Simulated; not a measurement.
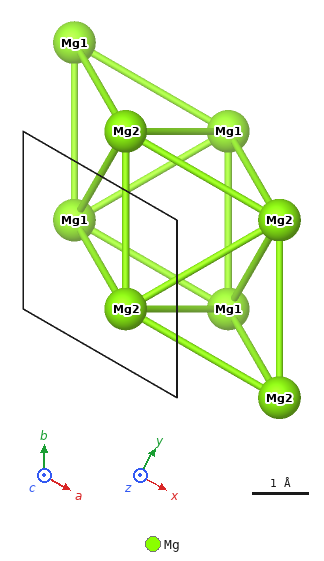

Energy scan for solid Mg (P6_3/mmc), in which the cell is strained along x alone, with the atoms kept at their fractional coordinates. x, y and z are the Cartesian axes of the input. The picture shows the reference cell. Style: ball-and-stick. Shown: the cell of the calculation, repeated 2 × 2 × 1 with one cell outlined, along the c axis.

Theory: DFT LDA, scalar-relativistic, plane waves, PAW. (plane-wave cutoff 420 eV; k-point mesh 18 × 18 × 10; occupations gaussian; smearing width 0.15 eV; no spin polarisation). Energies (free energies at the smearing named) are counted from the cell as listed in its source, which wasn't relaxed.

```
Mg
1.0
     3.20927    0.00000    0.00000
    -1.60464    2.77931    0.00000
     0.00000    0.00000    5.21033
Mg
2
Direct
  0.33333 0.66667 0.25000
  0.66667 0.33333 0.75000
```

Predict the energy profile (the strain: −0.1500, −0.0750, 0.0000, 0.0375, 0.1125).

```csv
strain,ΔE (meV/atom)
−0.1500,103.2
−0.0750,1.0
0.0000,0.0
0.0375,18.2
0.1125,74.3
```

The lowest computed point lies at the strain 0.00 (0.0 meV/atom). The unrelaxed reference is under a pressure of −2.5 GPa, which tilts the curve. The distortion takes the space group from P6_3/mmc to Cmcm. At the strain −0.15 the cell of the drawing goes a 3.209 → 2.728 Å, b 3.209 → 3.096 Å, γ 120.0° → 116.1°.

As a plot:

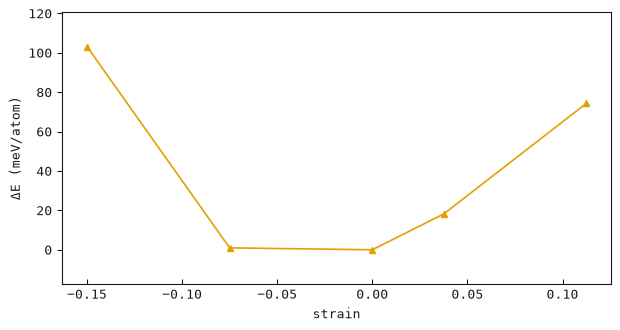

Run times: 5 of the runs behind this (LDA single point; inputs of 2 atoms) took 5.9 to 18 s of wall time each (median 14 s), on one thread (processor not recorded). Launch command: `dft run input.yaml --threads 1 --pin off --max-ram 1228MiB --backend cpu --events-out ev --progress --plain --runs-dir out`. The program was a development build.
